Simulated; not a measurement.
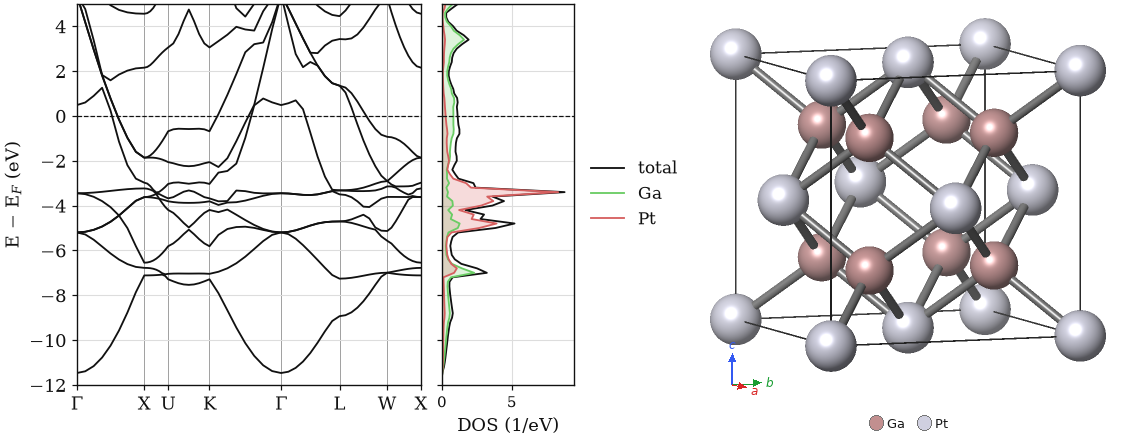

(Drawn from a calculation with the program.)

Band structure and density of states, beside the structure. Energies are counted from the Fermi level. The path runs straight from each named point to the next. The partial curves are projected on atomic shells.

Input of the run:

```
crystal:
  lattice:
    - [0.0, 2.9679178796, 2.9679178796]
    - [2.9679178796, 0.0, 2.9679178796]
    - [2.9679178796, 2.9679178796, 0.0]
  atoms:
    - { symbol: Ga, position: [0.75, 0.75, 0.75] }
    - { symbol: Ga, position: [0.25, 0.25, 0.25] }
    - { symbol: Pt, position: [0.0, 0.0, 0.0] }
kpoints:
  mp_grid: { grid: [11, 11, 11] }
  band_path:
    path:
      - [0.0, 0.0, 0.0]
      - [0.5, 0.0, 0.5]
      - [0.625, 0.25, 0.625]
      - [0.375, 0.375, 0.75]
      - [0.0, 0.0, 0.0]
      - [0.5, 0.5, 0.5]
      - [0.5, 0.25, 0.75]
      - [0.5, 0.0, 0.5]
    npoints: 8
scf:
  occupations: { method: fermi_dirac, width: 0.03 }
hamiltonian:
  xc: r2scan
  pseudopotentials: { kind: all_electron, lapw: { basis_error: 0.001 } }
output:
  forces: true
  stress: true
  eigenvalues: true
  fatbands: true
  populations: true
  dos: { projected: true, de: 0.2, e_range: [-14, 8] }
```

Metal, semiconductor or insulator?

A metal: 3 bands cross the Fermi level along this path.

What is the density of states at the Fermi level?

The density of states at the Fermi level is about 1.1 per eV and cell (mean within 0.25 eV), or 0.37 per atom.

Spin-orbit coupling is left out, which matters for Pt.

Timing: the run behind this (3 atoms in its input) needed 86 s (wall time) on one thread (processor not recorded). The program was a development build.
